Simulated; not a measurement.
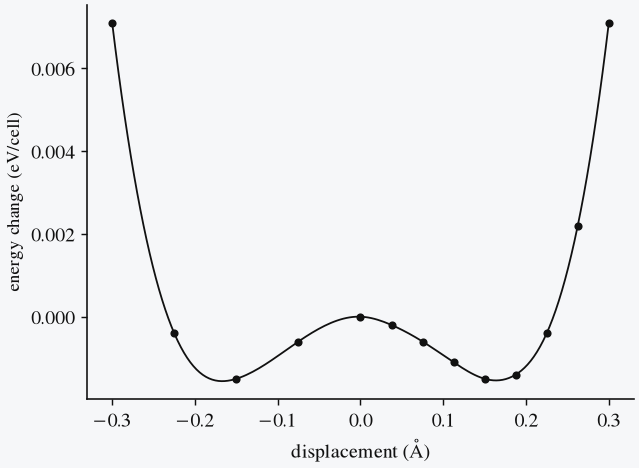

The plot gives the computed energy change against displacement for TlF, space group P4/nmm (No. 129).

Structure:
```xyz
4
Lattice="3.7828 0.0000 0.0000 0.0000 3.7828 0.0000 0.0000 0.0000 6.1231" Properties=species:S:1:pos:R:3 pbc="T T T"
Tl    1.8914    0.0000    1.5547
Tl    0.0000    1.8914    4.5685
F     1.8914    0.0000    5.2500
F     0.0000    1.8914    0.8732
```

Calculation: all atoms of one element of a crystal moved along a line, all else fixed, by plane-wave density functional theory with PAW datasets, free energies less that of the undisturbed cell, pressure positive in compression; scalar-relativistic. Level: LDA, no spin polarisation.

wave cutoff 420 eV; k mesh 6×6×4; occupations Gaussian; smearing width 0.05 eV; k shift (0, 0, 0) (mesh steps); start as given; moved element F; direction (0.7071, 0.7071, 0) (Cartesian unit vector).

The points at displacement −0.225, −0.075, 0.15 and 0.3 follow from computed ones by symmetry.

From this curve and the settings, what does the calculation give for the force along the direction (sum over moved atoms), pressure and gap on the k mesh at the same points?

The force along the direction (sum over moved atoms) goes from 0.1689 eV/Å at displacement −0.3000 Å to −0.1689 eV/Å at 0.3000 Å, not monotonically, and changes sign near −0.159 Å, 0.000 Å and 0.162 Å. The pressure goes from −3.134 GPa at displacement −0.3000 Å to −3.134 GPa at 0.3000 Å, not monotonically, with a low of −3.948 GPa at 0.0000 Å. The gap on the k mesh stays open and runs from 3.004 eV at displacement −0.3000 Å to 3.004 eV at 0.3000 Å, with its largest value, 3.006 eV, at 0.2625 Å, with its least value, 2.992 eV, at 0.0000 Å.

```tsv
displacement (Å)	force along the direction (sum over moved atoms) (eV/Å)	pressure (GPa)	gap on the k mesh (eV)
-0.3000	0.1689	-3.134	3.004
-0.2250	0.0458	-3.516	3.004
-0.1500	-0.0062	-3.764	2.997
-0.0750	-0.0136	-3.903	2.993
0.0000	0.0000	-3.948	2.992
0.0375	0.0082	-3.937	2.992
0.0750	0.0136	-3.903	2.993
0.1125	0.0139	-3.846	2.995
0.1500	0.0062	-3.764	2.997
0.1875	-0.0127	-3.655	3.000
0.2250	-0.0458	-3.516	3.004
0.2625	-0.0964	-3.344	3.006
0.3000	-0.1689	-3.134	3.004
```

Keep in mind: reference crystal is not relaxed.

Timing: 9 of the runs behind this (LDA single point; inputs of 4 atoms) took 3.7 to 4.1 s of wall time each (median 4 s), on one thread of Arm Neoverse V2 (where recorded). Some hosts were shared with other jobs. The program was a development build.
